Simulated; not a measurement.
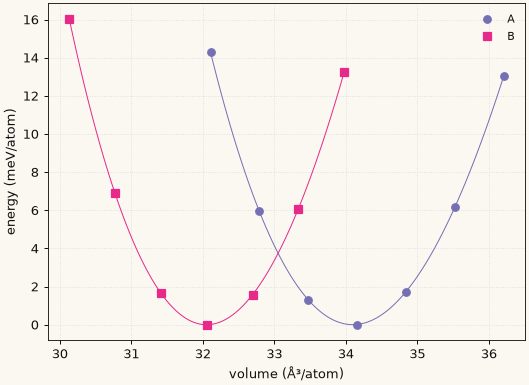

The figure compares two calculations of the energy against volume, each curve from its own zero. The first is for TePb, space group Pm-3m (No. 221).

The cell holds 2 atoms.

Computed with an electronic-structure code: plane-wave DFT, no spin polarisation; energies at scaled volumes of the given cell, shape and fractions fixed, counted from the fit's minimum, third-order Birch-Murnaghan fit. Level: PBE.

```
       setting        value
        k mesh        7×7×7
   occupations  Fermi–Dirac
smearing width      0.05 eV
    potentials   built-in PAW
   wave cutoff       420 eV
density cutoff      1680 eV
```

In the second, Pb is replaced by Sr on all its sites, which gives SrTe in the same structure.

Question: Which of A and B is the second calculation, and what did the change do?

Answer: A. The equilibrium volume rises from 32.05 to 34.10 Å³/atom (+6.4 %) and the bulk modulus falls from 40.4 to 35.5 GPa (−12 %).

For TePb, limits of the calculation: spin-orbit coupling left out, heavy elements.

V0 and the bulk modulus come from third-order Birch–Murnaghan fits.

Cost: of two timed runs behind this (PBE equation of state; inputs of 2 atoms), the shorter needed 5.8 s of wall time and the longer 10 s, on 1 to 2 threads of Arm Neoverse V2 or Intel Xeon at 2.3 GHz. The hosts were shared, and the program was a development build.
